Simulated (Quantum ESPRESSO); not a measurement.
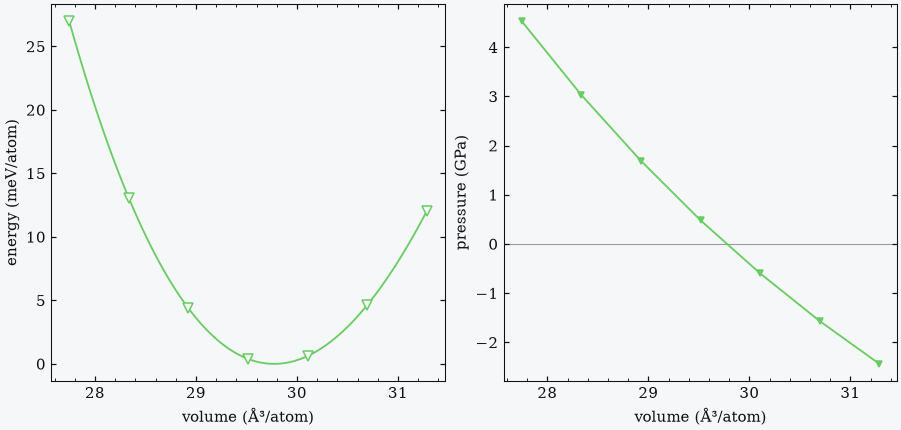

The picture above shows the energy and pressure against volume for SiTe₂, space group P-3m1 (No. 164).

Structure:
```
Te Si
1.0
     3.80047    0.00000    0.00000
    -1.90024    3.29130    0.00000
     0.00000    0.00000    7.07909
Te Si
2 1
Cartesian
  1.9002 1.0971 1.6041
  0.0000 2.1942 5.4750
  0.0000 0.0000 0.0000
```

Method: plane-wave DFT, no spin polarisation; energies at scaled volumes of the given cell, shape and fractions fixed, counted from the fit's minimum, third-order Birch-Murnaghan fit (Quantum ESPRESSO 7.5). Level: r2SCAN.

- k mesh: 4×4×2
- occupations: Fermi–Dirac
- smearing width: 0.05 eV
- potentials: SG15 PBE 1.2
- wave cutoff: 952.4 eV
- density cutoff: 3810 eV

> How stiff is the solid, and where is its volume at rest?

A third-order Birch–Murnaghan fit gives V0 = 29.77 Å³/atom, B0 = 55 GPa and B′ = 4.5.

> What does the pressure do across the range?

It falls from 4.53 GPa at volume 27.75 Å³/atom to −2.44 GPa at 31.29 Å³/atom, and changes sign near 29.78 Å³/atom.

Caveats: coarse k mesh; potentials made for another functional; the atomic fractions, and in a volume scan the shape, are frozen while scaling, which makes layered, chain and framework solids too stiff.

The r2SCAN equation of state behind this (3 atoms in its input) took 13 min (wall time) on 2 MPI ranks of Arm Neoverse V2. The command was `OMP_NUM_THREADS=1 mpirun -n 2 pw.x -nk 2 -in pw.in > pw.out`. The host was shared with other jobs, which can slow a run.
